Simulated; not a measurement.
MgO2

Input

```
crystal:
  lattice:
    - [-1.55815641, 2.6988060683, 0.0]
    - [1.55815641, 0.8996020228, 3.4261513666]
    - [3.1163128201, 1.7992040456, -3.4261513666]
  atoms:
    - { symbol: Mg, position: [0.5, 0.4881160004, 0.5031949695] }
    - { symbol: Mg, position: [0.0, 0.0118839996, -0.0031949695] }
    - { symbol: O, position: [0.0, 0.8499108643, 0.5686435351] }
    - { symbol: O, position: [0.5, 0.3678222583, 0.0724899035] }
    - { symbol: O, position: [0.0, 0.1321777417, 0.4275100965] }
    - { symbol: O, position: [0.5, 0.6500891357, 0.9313564649] }
basis:
  ecutwfc: 520.0
kpoints:
  mp_grid: { grid: [8, 6, 6] }
hamiltonian:
  xc: lda
  pseudopotentials: { kind: paw, paw: { folder: soft_1 } }
scf:
  occupations: { method: gaussian, width: 0.05 }
output:
  forces: true
  stress: true
  eigenvalues: true
  write_density: true
  write_potential: true
  elf: true
  volumetric_format: npy
```

Run with:

```sh
dft run input.yaml --threads 2 --pin off --max-ram 4096MiB --backend cpu --events-out ev --progress --plain --runs-dir out
```

Below, planes, directions and counts refer to the conventional cell (a = 3.87 Å, b = 3.12 Å, c = 4.97 Å, α = 90.00°, β = 105.89°, γ = 90.00°).

Space group P2₁/m; a cell that goes back to a database of computed crystals (as listed there, or changed since), not necessarily the ambient phase; PAW files of the earlier set (soft_1).

All numbers below come from an electronic-structure code, DFT LDA, scalar-relativistic, plane waves, PAW.

The density is the valence pseudo-density of a PAW calculation; it isn't the true density close to the nuclei.

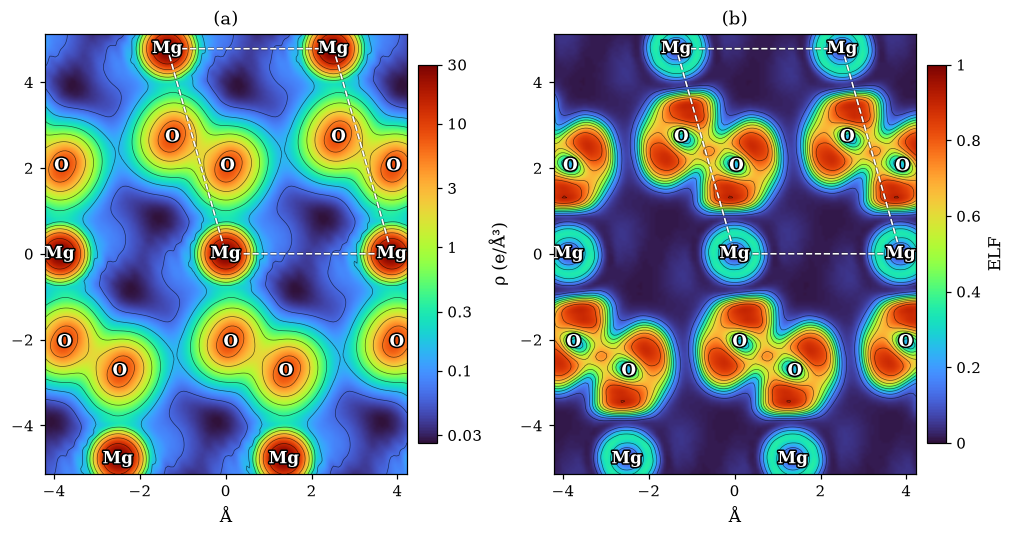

Figure 1. (a) valence charge density (pseudo); (b) electron localisation function on the (010) plane of the conventional cell.

What does the map show?

The section cuts through Mg and O sites.
O–O (1.45 Å): ρ at the midpoint is about 1.9 e/Å³; the ELF peaks at about 0.75 between the atoms.
Mg–O (2.05 Å): ρ is about 0.38 e/Å³ halfway; the ELF peaks at about 0.90 in the valence shell of O, 0.7 Å from its nucleus, and falls to about 0.05 next to Mg: a largely ionic contact.
Between the atoms the lowest density in this plane is 0.03 e/Å³.

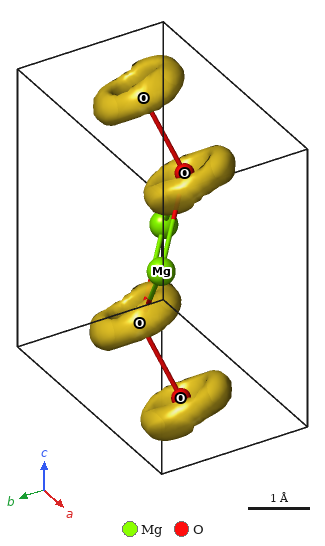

Figure 2. Isosurface of the ELF at 0.85 (yellow), seen at an oblique angle. Only the valence region is drawn (cores and ρ < 0.01 e/Å³ removed). Sticks mark near contacts.

Where are the electrons localised?

The surface consists of four regions wrapped around O (the valence shell of each), counted in one cell of 6 atoms. Any copies at cell faces, edges or corners count once.

Does the calculation give a band gap?

It is gapped, with a Kohn–Sham gap of 2.6 eV at the computed k-points, an upper bound to the gap of this method.

Run time: the LDA single point behind this (6 atoms in its input) needed 14 s of wall time on 2 threads of Arm Neoverse N1, with a peak memory of 0.42 GiB. The host was shared with other jobs. The program was a development build.
